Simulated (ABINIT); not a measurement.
## Optical-spectrum calculation of VClO (part 3 of 3)

Continued. System: VClO (Pmmn, 6 atoms in the cell). Method: Kohn-Sham DFT of a periodic cell, LDA, PseudoDojo NC SR LDA v0.4.1 standard, spin-polarised (ABINIT 10.8.3); cutoff 952.4 eV, 8×8×4 k-mesh, fermi-dirac of 0.05 eV, collinear spins. The structure derives from an entry of the Crystallography Open Database.

Geometry of the input (Å; fractional positions):
```
3.3000  0.0000  0.0000
0.0000  3.7800  0.0000
0.0000  0.0000  7.9100
V  0.5000  0.0000  0.8852
V  0.0000  0.5000  0.1148
Cl 0.0000  0.0000  0.6721
Cl 0.5000  0.5000  0.3279
O  0.0000  0.0000  0.0458
O  0.5000  0.5000  0.9542
```

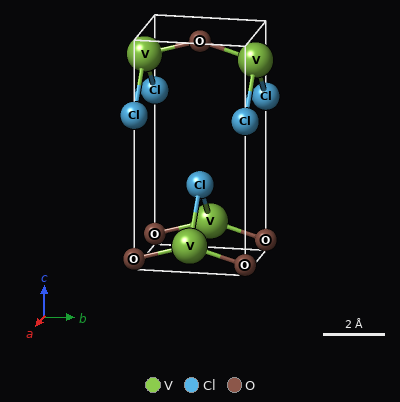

Figure 1. The structure (ball-and-stick view of the cell of the calculation, seen slightly off an axis). An atom can appear more than once, as a periodic image.

## File optic.abi
```
&FILES
 ddkfile_1 = 'runo_DS3_1_EVK.nc',
 ddkfile_2 = 'runo_DS3_2_EVK.nc',
 ddkfile_3 = 'runo_DS3_3_EVK.nc',
 wfkfile = 'runo_DS3_WFK.nc'
/
&PARAMETERS
 broadening = 0.007350,
 domega = 0.002,
 maxomega = 0.8,
 scissor = 0.000000,
 tolerance = 0.002
/
&COMPUTATIONS
 num_lin_comp = 3,
 lin_comp = 11,22,33,
 num_nonlin_comp = 0
/
```

Launched with:
```bash
mpirun --bind-to none -np 4 abinit run.abi > log 2>&1
optic optic.abi > optic.log 2>&1
```

## Key numbers

```csv
quantity,value
outcome,converged
space group (tolerance 0.01 Å),Pmmn (59)
electrons treated,52
free energy,−5811.5342 eV
Fermi energy,4.959 eV
net moment of the cell,4.00 μB
pressure,−8.28 GPa
largest force (length of the vector),0.515 eV/Å
hardware,"4 threads of Intel Xeon (Sapphire Rapids), 176 GiB of memory available, shared host"
wall time,18 min (CPU time 69 min)
peak memory,2.6 GiB
```

## Remarks

Further notes kept with the run: Slow version without MPI-IO support. Processors send data to master. Points of doubt noted for this run: cutoff too low for stress; no intraband term. The cell is under a tension of 8.3 GPa at this level, so it is not at its volume of zero pressure.
